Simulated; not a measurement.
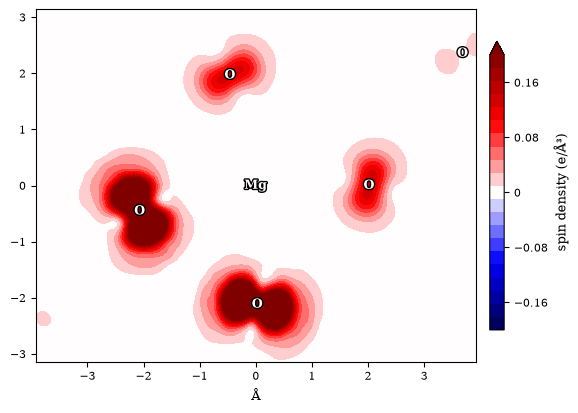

Mg on a tin site in SnO2 (48-site supercell, charge −1 at the neutral defect's positions). Spin density (up less down): a map on a plane through the defect site (centre) and two of its neighbours; periodic copies of the defect may show near the edges.

Host space group Pbcn; k mesh 2×2×2, Gaussian smearing of 0.05 eV; spin-polarised; the charge is compensated by a uniform background, with no correction for the cell's size. The host cell comes from a database of computed structures, not from a measurement. Periodic copies of the defect are only 9.1 Å apart, so its states may overlap. The defect started at one place with small seeded moments; other sites and spin states weren't tried.

These are results of an electronic-structure code, DFT PBE, scalar-relativistic, plane waves, PAW, not measurements.

In a PAW calculation such maps are meaningful between the atoms, not at the nuclei.

How large is the moment, and where does it sit?

Answer. The supercell carries 1.0 μB.
- The unpaired spin is localised: about 80 % of it stands above the even share that like atoms far from the site hold, and about 80 % lies on the seven atoms within 2.2 Å of the site, out of 48. The largest shares are on two O atoms 2.1 Å from the site (50 % together), two O atoms 2.0 Å from the site (20 % together) and two O atoms 2.1 Å from the site (10 % together).
- Shares are sums over atomic cells sized by the Bader volumes.
- Semilocal functionals spread out holes in oxides and halides, where they can trap themselves on one or two anions.

Run times: 2.2 min (charged defect) and 5.8 s (perfect supercell), on 4 threads of Intel(R) Xeon(R) 6975P-C (Granite Rapids), with other jobs on the host.
